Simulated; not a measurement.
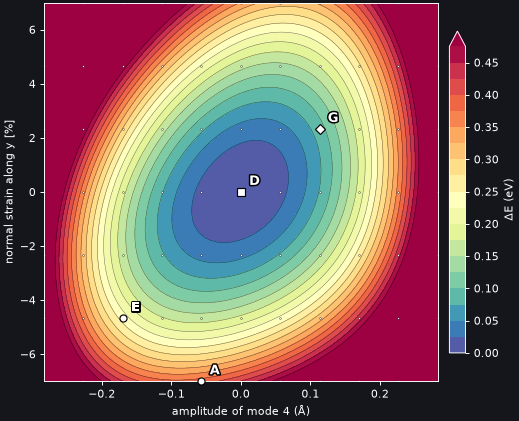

SiO₂ (P4_2/mnm, No. 136; 6 atoms in the cell). The energy is mapped over a normal mode and a strain (zone-centre modes of the 6-atom cell of this scan) (x along [1 0 0], y along [0 1 0], z along [0 0 1] of the conventional cell). The first coordinate is: amplitude of mode 4 (219 cm⁻¹), largest displacement in the unstrained cell; the second: normal strain along y. Nothing is relaxed (the pattern is fixed in fractional coordinates). The grid has 11 × 7 points; 72 points were computed and 5 follow by symmetry. Points are written as (first, second). Energies: eV per cell, counted from the lowest grid point. All numbers below come from an electronic-structure code, DFT LDA, scalar-relativistic, plane waves, PAW. Settings: cutoff 520 eV, k-mesh 6×6×8 in the order of the run's cell vectors, gaussian smearing 0.05 eV, no spin polarisation.

The picture shows filled contours, dots at the grid points, one colour for all values above the top of the scale, lettered points. Between grid points the surface is interpolated.

Is D the lowest point of the computed grid?

Yes. D, at (0.000 Å, 0.00 %), has the lowest energy of the grid.

What kind of point is each of D, E, G: minimum, saddle, maximum or slope?

D: minimum; E: on a slope; G: on a slope. (In these two coordinates alone; a stationary point may lie a little off the grid point.)

Rank the lettered points by energy, lowest first.

D (0.00 eV), G (0.09 eV), E (0.24 eV), A (0.39 eV).

PAW datasets: the set soft_1.

Cost: the run behind this (6 atoms in its input) needed 7.3 min (wall time) on 2 threads of Arm Neoverse N1. The command was `dft run input.yaml --threads 2 --pin off --max-ram 4096MiB --backend cpu --events-out ev --progress --plain --runs-dir out`. The host was shared, so the time is rough. The program was a development build.
